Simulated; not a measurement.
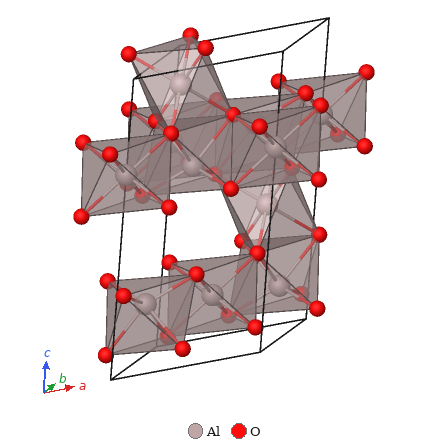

System: Al₂O₃, space group R-3 (No. 148). The picture shows the cell.

Structure:
```
CELL_PARAMETERS angstrom
-4.80185 0.00000 0.00000
-2.40092 -4.15852 0.00000
-2.40092 -1.38617 8.93689
ATOMIC_POSITIONS crystal
Al 0.50000 0.50000 0.18115
Al 0.00000 0.00000 0.68115
Al 0.25000 0.25000 0.93115
Al 0.75000 0.75000 0.43115
Al 0.15337 0.15337 0.22103
Al 0.65337 0.65337 0.72103
Al 0.34663 0.34663 0.64127
Al 0.84663 0.84663 0.14127
O 0.99539 0.60833 0.79341
O 0.49539 0.10833 0.29341
O 0.89167 0.21598 0.06889
O 0.39167 0.71598 0.56889
O 0.21598 0.50461 0.06889
O 0.71598 0.00461 0.56889
O 0.28402 0.99539 0.79341
O 0.78402 0.49539 0.29341
O 0.60833 0.28402 0.79341
O 0.10833 0.78402 0.29341
O 0.50461 0.89167 0.06889
O 0.00461 0.39167 0.56889
```

Computed with an electronic-structure code: rigid slide of a crystal across a plane by tilting cell vector c, one fault a cell, unrelaxed, by plane-wave density functional theory with PAW datasets, free energies less that of the undisturbed cell; scalar-relativistic. Level: r2SCAN, no spin polarisation.

wave cutoff 500 eV; k mesh 6×6×3; occupations Gaussian; smearing width 0.05 eV; k shift (0, 0, 0) (mesh steps); start relaxed; height of the cut 0 (fraction of cell vector c); slip vector (1, 0) (multiples of cell vectors a and b).

Describe the result: the fault energy, shear traction and gap on the k mesh against slip. The slip takes the values 0.0, 0.1, 0.2, 0.3, 0.4, 0.6, 0.8.

The highest fault energy among the points, a lower bound to the barrier to rigid slip along this vector, is 8500 mJ/m² at slip 0.3; no local minimum, hence no metastable fault, shows among the points. The shear traction goes from 0 GPa at slip 0.0 to −16 GPa at 0.8, not monotonically, with a high of 104 GPa at 0.2 and a low of −79 GPa at 0.4. The gap on the k mesh stays open and runs from 6.893 eV at slip 0.0 to 6.095 eV at 0.8, with its least value, 5.254 eV, at 0.4.

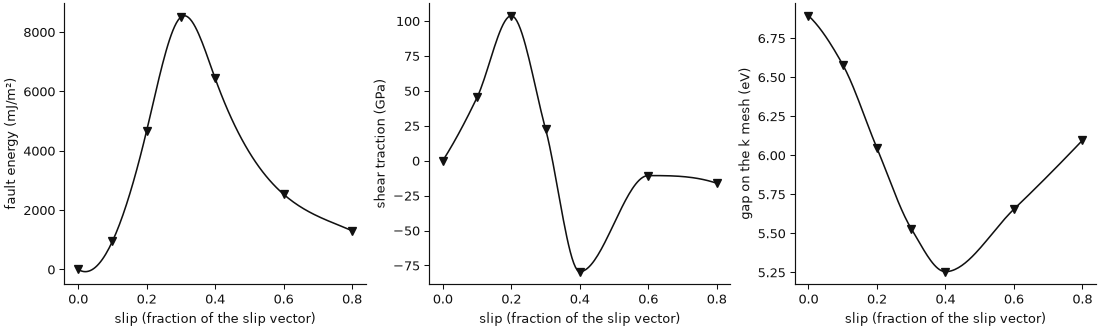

Keep in mind: atoms far too close at some points of the scan; odd k mesh can miss points on the zone edge.

Cost: 7 of the runs behind this (r2SCAN single point; inputs of 20 atoms) needed 40 to 61 s of wall time each (median 54 s), on 2 threads of Intel Xeon Platinum 8375C (Ice Lake). Launch command: `dft run input.yaml --threads 2 --pin off --max-ram 5120MiB --backend cpu --events-out ev --progress --plain --runs-dir out`. The hosts were shared, and the program was a development build.
